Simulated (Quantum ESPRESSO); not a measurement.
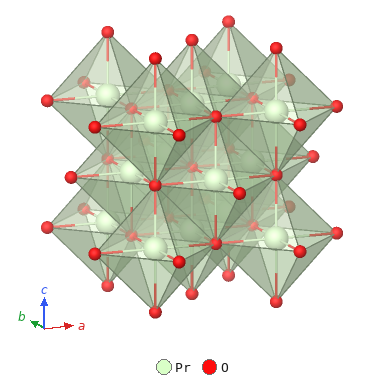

System: PrO, space group Fm-3m (No. 225). The picture shows the conventional cell.

Input of the run:
```
&CONTROL
  calculation = 'scf'
  prefix = 'pwscf'
  outdir = './tmp'
  pseudo_dir = './pseudo'
  tprnfor = .true.
  tstress = .true.
  disk_io = 'nowf'
/
&SYSTEM
  ibrav = 0
  nat = 2
  ntyp = 2
  ecutwfc = 55
  ecutrho = 440
  nbnd = 19
  occupations = 'smearing'
  smearing = 'fd'
  degauss = 0.00367493
  nspin = 2
  starting_magnetization(1) = 0.1538
  starting_magnetization(2) = 0
/
&ELECTRONS
  conv_thr = 4d-10
  electron_maxstep = 120
  mixing_beta = 0.3
/
ATOMIC_SPECIES
Pr   140.9077 Pr.paw.z_13.atompaw.wentzcovitch.v1.2.upf
O     15.9990 O.pbe-n-kjpaw_psl.0.1.UPF
CELL_PARAMETERS angstrom
   0.0000000000    2.5393665511    2.5393665511
   2.5393665511    0.0000000000    2.5393665511
   2.5393665511    2.5393665511    0.0000000000
ATOMIC_POSITIONS crystal
Pr     0.0000000000    0.0000000000    0.0000000000
O      0.5000000000    0.5000000000    0.5000000000
K_POINTS automatic
9 9 9 0 0 0
```

Command:
```bash
OMP_NUM_THREADS=1 pw.x -in pw.in > pw.out
```

Calculation (Quantum ESPRESSO 7.5): plane-wave DFT, collinear spins; energies at scaled volumes of the given cell, shape and fractions fixed, counted from the fit's minimum, third-order Birch-Murnaghan fit. Level: PBE, collinear spin.

```
       setting                    value
        k mesh                    9×9×9
   occupations              Fermi–Dirac
smearing width                  0.05 eV
    potentials  SSSP 1.3 efficiency PBE
   wave cutoff                 748.3 eV
density cutoff                  5987 eV
```

Predict the energy and pressure against volume. The volume takes the values 15.39, 15.72, 16.05, 16.37, 16.70, 17.03 Å³/atom.

A third-order Birch–Murnaghan fit gives V0 = 15.74 Å³/atom, B0 = 117 GPa and B′ = 5.5. The energy is 2.92 meV/atom at volume 15.39 Å³/atom and 32.76 meV/atom at 17.03 Å³/atom; the lowest computed point is at volume 15.72 Å³/atom (0.00 meV/atom). The pressure falls from 2.68 GPa at volume 15.39 Å³/atom to −7.60 GPa at 17.03 Å³/atom, and changes sign near 15.72 Å³/atom.

```json
{"volume (Å³/atom)": "15.39", "energy (meV/atom)": "2.92", "pressure (GPa)": "2.68"}
{"volume (Å³/atom)": "15.72", "energy (meV/atom)": "0.00", "pressure (GPa)": "0.01"}
{"volume (Å³/atom)": "16.05", "energy (meV/atom)": "2.14", "pressure (GPa)": "-2.30"}
{"volume (Å³/atom)": "16.37", "energy (meV/atom)": "8.68", "pressure (GPa)": "-4.29"}
{"volume (Å³/atom)": "16.70", "energy (meV/atom)": "19.02", "pressure (GPa)": "-6.04"}
{"volume (Å³/atom)": "17.03", "energy (meV/atom)": "32.76", "pressure (GPa)": "-7.60"}
```

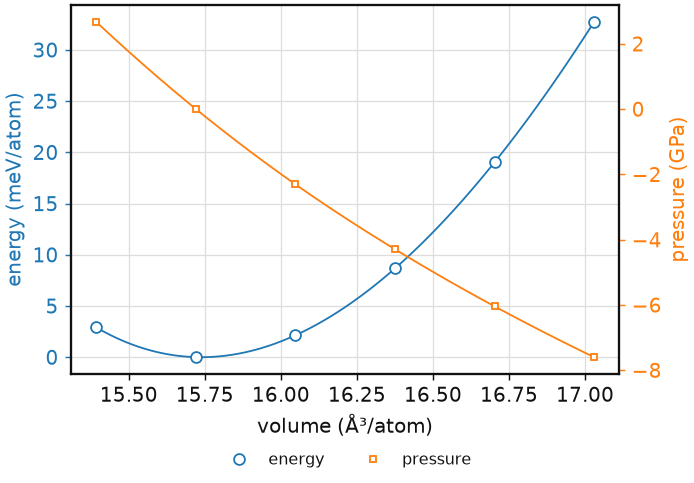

Keep in mind: may lie on a higher state.

The PBE equation of state behind this (2 atoms in its input) took 8.9 min (wall time) on one thread of Intel Xeon Platinum 8488C (Sapphire Rapids). The host was shared, so the time is rough.
